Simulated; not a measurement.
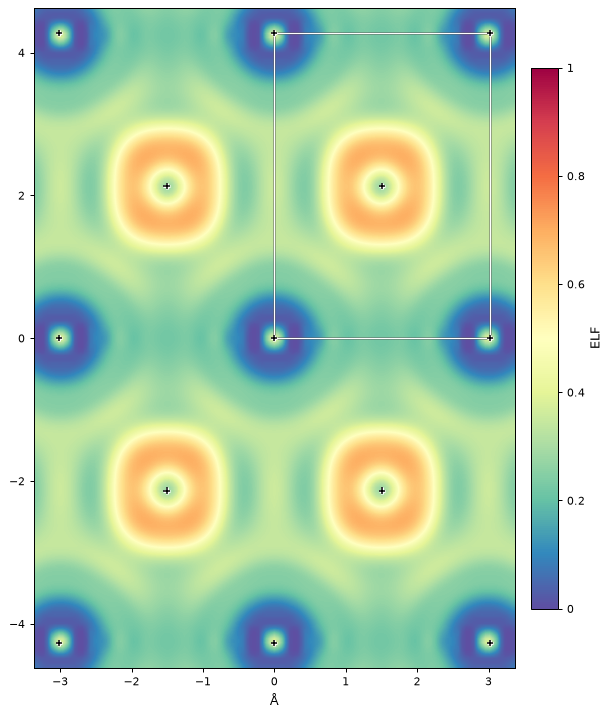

The ELF on a plane through atoms (crosses mark nuclei in the plane).

These are results of DFT PBEsol, scalar-relativistic, plane waves, PAW, not measurements.

Candidates:
A. Sr, a = 4.20 Å, b = 4.20 Å, c = 6.89 Å, α = 90.00°, β = 90.00°, γ = 120.00°. Space group P6₃/mmc.
B. GaIr, a = 3.02 Å, b = 3.02 Å, c = 3.02 Å, α = 90.00°, β = 90.00°, γ = 90.00°. Space group Pm-3m; computed without spin polarisation.

Which system is this?

Candidate B: GaIr on the (110) plane of the conventional cell, which holds Ga and Ir. Ga–Ir (2.61 Å): the ELF is about 0.35 at the midpoint.

Of two timed runs behind this (PBEsol cell relaxation), the shorter needed 14 s of wall time and the longer 21 s, on one thread of Arm Neoverse V1. Shared hosts; development build.
